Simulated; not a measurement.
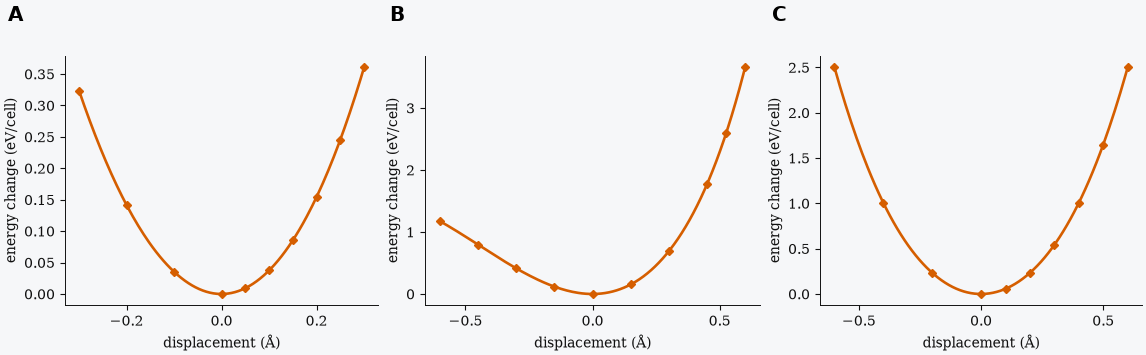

Each panel shows the energy change against displacement for one of these solids: Ge, P6_3/mmc (No. 194), 22.8 Å³/atom, direction [0.0, 0.0, 1.0], moved atom 1; MgO₂, R-3m (No. 166), 10.0 Å³/atom, direction [1.0, 0.0, 0.0], moved atom 1; Ti₃Al, P-6m2 (No. 187), 16.6 Å³/atom, direction [0.0, 0.0, 1.0], moved atom 2.

Calculation: one atom of a crystal moved along a line, all else fixed, by plane-wave density functional theory with PAW datasets, free energies less that of the undisturbed cell; scalar-relativistic. Level: PBEsol, no spin polarisation.

### Which panel belongs to which solid?

A is Ti₃Al (energy change from 0.0000 eV/cell to 0.3608 eV/cell); B is Ge (energy change from 0.00 eV/cell to 3.66 eV/cell); C is MgO₂ (energy change from 0.00 eV/cell to 2.50 eV/cell).

Cost: 27 of the runs behind this (PBEsol single point) needed 6.3 to 36 s of wall time each (median 19 s), on 1 to 2 threads of AMD EPYC 7R43 (Zen 3) or Intel Xeon Platinum 8488C (Sapphire Rapids). Shared hosts; development build.
